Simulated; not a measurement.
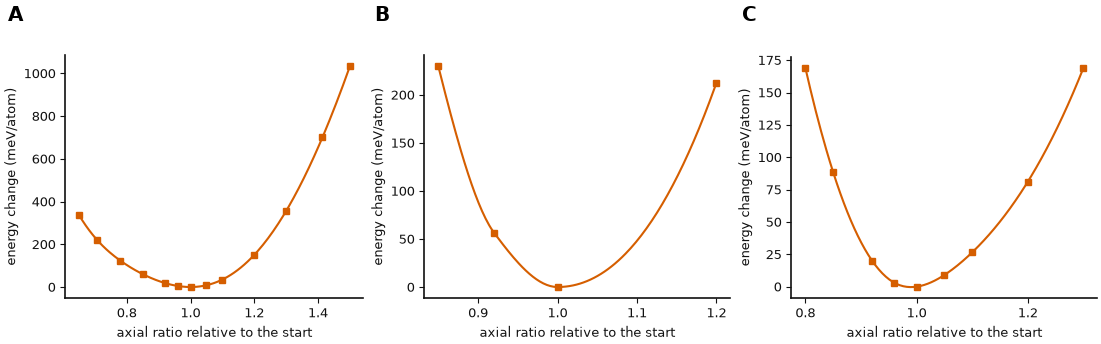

Each panel shows the energy change against relative axial ratio for one of these solids: AlGaAs₂, R3m (No. 160), 22.8 Å³/atom, path axial; AlN, F-43m (No. 216), 10.4 Å³/atom, path tetragonal; P, R-3m (No. 166), 16.1 Å³/atom, path axial.

Method: deformation of a crystal at fixed volume, lengths along the axis scaled against those across it, fractional coordinates fixed, by plane-wave density functional theory with PAW datasets, free energies less that of the undisturbed cell, pressure positive in compression; scalar-relativistic. Level: r2SCAN, no spin polarisation.

Which panel belongs to which solid?

A is AlN (energy change from 0 meV/atom to 1032 meV/atom); B is AlGaAs₂ (energy change from 0 meV/atom to 230 meV/atom); C is P (energy change from 0 meV/atom to 169 meV/atom).

For AlGaAs₂, limits of the calculation: reference crystal is not relaxed; shape and atomic fractions are frozen while scaling, which makes layered, chain and framework solids too stiff.

For AlN, limits of the calculation: reference crystal is not relaxed.

For P, limits of the calculation: reference crystal is not relaxed; shape and atomic fractions are frozen while scaling, which makes layered, chain and framework solids too stiff.

Timing: 26 of the runs behind this (r2SCAN single point; inputs of 2 to 4 atoms) took 11 s to 5 min of wall time each (median 37 s), on one thread of AMD EPYC (Zen 3). Launch command: `dft run input.yaml --threads 1 --pin off --max-ram 2560MiB --backend cpu --events-out ev --progress --plain --runs-dir out`. The hosts were shared, so the times are rough. The program was a development build.
